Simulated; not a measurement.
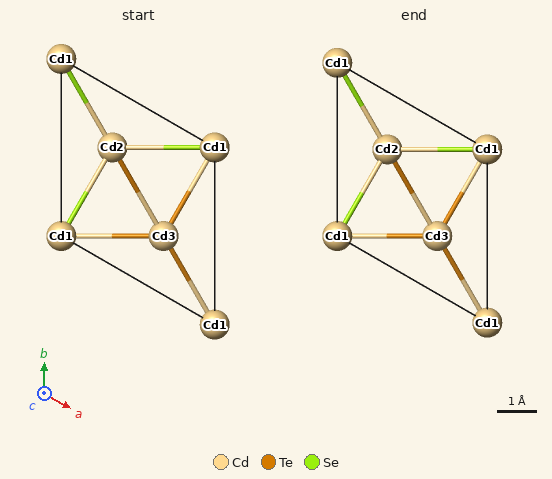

The structure of solid Cd$_{4}$Te$_{3}$Se (built on the database structure type) before (left) and after (right) a relaxation, at one scale.

The picture is a ball-and-stick view of the conventional cell (3 times the calculation's cell), seen along the c axis. Lengths and directions refer to the drawn axes.

Level of theory: DFT, PBEsol, plane waves, PAW. Set-up: plane-wave cutoff 420 eV; k-point mesh 6 × 6 × 6; occupations fermi dirac; smearing width 0.03 eV; no spin polarisation; cell and atoms relaxed; force threshold 0.01 eV/Å; at most 120 steps.

Q: Describe what moved and what it gained.

A: The largest moves relative to the cell, 0.009 Å, are those of Cd atoms. Largest moves by element: Cd 0.009 Å, Te 0.007 Å, Se 0.001 Å. Cell: a = b 4.623 → 4.521 Å (−2.2 %), c 45.125 → 44.225 Å (−2.0 %). Volume −6.3 %. Among the contacts that change: Cd–Se 2.773 → 2.709 Å, Cd–Se 2.697 → 2.636 Å, Cd–Te 2.859 → 2.801 Å, Cd–Te 2.848 → 2.791 Å. The space group stays R3m (No. 160). After 3 accepted moves (4 points after the start) the energy has fallen by 0.142 eV per cell of the calculation. Largest force component: 0.083 eV/Å at the start, 0.0056 eV/Å at the end. The pressure goes from −2.43 to −0.02 GPa. The SCF was repeated once at an unchanged geometry on a basis and grid sized afresh for the cell, which shifted the energy by 3.0 meV per cell of the calculation at most.

Run time: the PBEsol relaxation behind this (8 atoms in its input) needed 85 s of wall time on 4 threads of Arm Neoverse V1, with a peak memory of 1.1 GiB. The command was `dft run input.yaml --threads 4 --pin off --max-ram 4608MiB --backend cpu --events-out ev --progress --plain --runs-dir out`. The host was shared, so the time is rough. The program was a development build.
